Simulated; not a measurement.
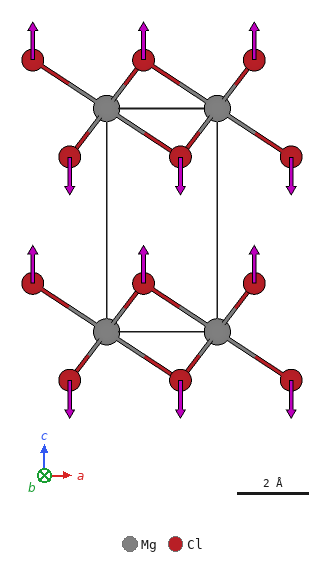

Energy scan for solid MgCl2 (P-3m1), in which a normal mode at the zone centre is frozen in with the cell fixed, the amplitude being the largest displacement of an atom. The picture shows the reference cell. The purple arrows give the direction of positive displacement. Style: ball-and-stick. Shown: the cell of the calculation, along the b axis.

All numbers below come from DFT PBEsol, scalar-relativistic, plane waves, PAW. (plane-wave cutoff 420 eV; k-point mesh 9 × 9 × 4; occupations gaussian; smearing width 0.05 eV; no spin polarisation). Energies (free energies at the smearing named) are counted from the relaxed crystal.

```xyz
3
Lattice="3.6203 0.0000 0.0000 -1.8101 3.1352 0.0000 0.0000 0.0000 6.3228" Properties=species:S:1:pos:R:3 pbc="T T T"
Mg   -1.8101    3.1352    0.0000
Cl    0.0000    2.0902    1.3702
Cl    1.8101    1.0451    4.9526
```

> Give the energy at each point (the amplitude: −0.200, −0.150, −0.100, −0.050, 0.000, 0.050, 0.100, 0.150, 0.175, 0.200 Å).

```tsv
largest displacement (Å)	E − E(ref) (meV/cell)
−0.200	305
−0.150	167
−0.100	73
−0.050	18
0.000	0
0.050	17
0.100	65
0.150	144
0.175	194
0.200	250
```

The harmonic wavenumber of the mode is 230 cm⁻¹, a stable vibration. Of the computed points the lowest is at the amplitude 0.00 Å, 0 meV/cell. The end points stand at 305 meV/cell (−0.20 Å) and 250 meV/cell (0.20 Å). The well is lopsided: at ±0.200 Å the energy is 1.2 times higher on the negative side. At the highest point the shortest interatomic distance is 2.40 Å, against 2.50 Å in the reference. The distortion keeps the space group P-3m1.

As a plot:

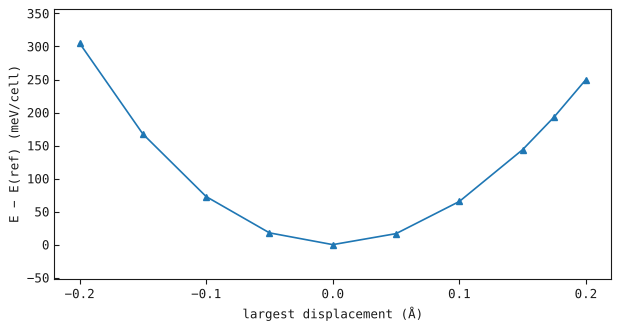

Wall time of the runs, where recorded: PBEsol single point (10 runs, 3 atoms), 1.6 to 2 s each; PBEsol phonon run, 16 s. They ran on one thread (processor not recorded). The times give a sense of scale, and aren't a controlled comparison. The program was a development build.
